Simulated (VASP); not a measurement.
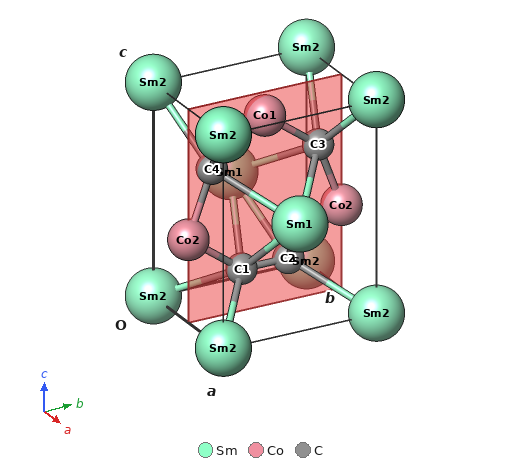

For SmCoC₂, a cell listed in the Materials Project, as set up for an electronic-structure calculation: the shaded plane is a symmetry element of the crystal. Geometry calculated from the standardised cell; symmetry tolerance 0.002 Å.

a = 3.716 Å, b = 4.494 Å, c = 6.025 Å, α = 90.00°, β = 90.00°, γ = 90.00°.

```json
{"atom": "Sm1", "x": "0.0000", "y": "0.5000", "z": "0.5033"}
{"atom": "Co1", "x": "0.5000", "y": "0.5000", "z": "0.8887"}
{"atom": "C1", "x": "0.5000", "y": "0.3470", "z": "0.1965"}
{"atom": "C2", "x": "0.5000", "y": "0.6530", "z": "0.1965"}
{"atom": "Sm2", "x": "0.0000", "y": "0.0000", "z": "0.0033"}
{"atom": "Co2", "x": "0.5000", "y": "0.0000", "z": "0.3887"}
{"atom": "C3", "x": "0.5000", "y": "0.8470", "z": "0.6965"}
{"atom": "C4", "x": "0.5000", "y": "0.1530", "z": "0.6965"}
```

Is it a mirror or a glide plane, and what is the operation?

It is a mirror plane, parallel to (1 0 0), through (1/2, 1/2, 1/2): x, y, z → −x+1, y, z.

Onto which atom does it carry each atom (up to whole multiples of a, b and c)?

Sm1 → Sm1, Co1 → Co1, C1 → C1, C2 → C2, Sm2 → Sm2, Co2 → Co2, C3 → C3, C4 → C4.

The PBE single point behind this (4 atoms in its input) took 3.5 min of wall time on one MPI rank of Intel Xeon 6975P-C (Granite Rapids). Command: `mpirun -np 1 vasp_std > vasp.out`. The host was shared with other jobs, which can slow a run.
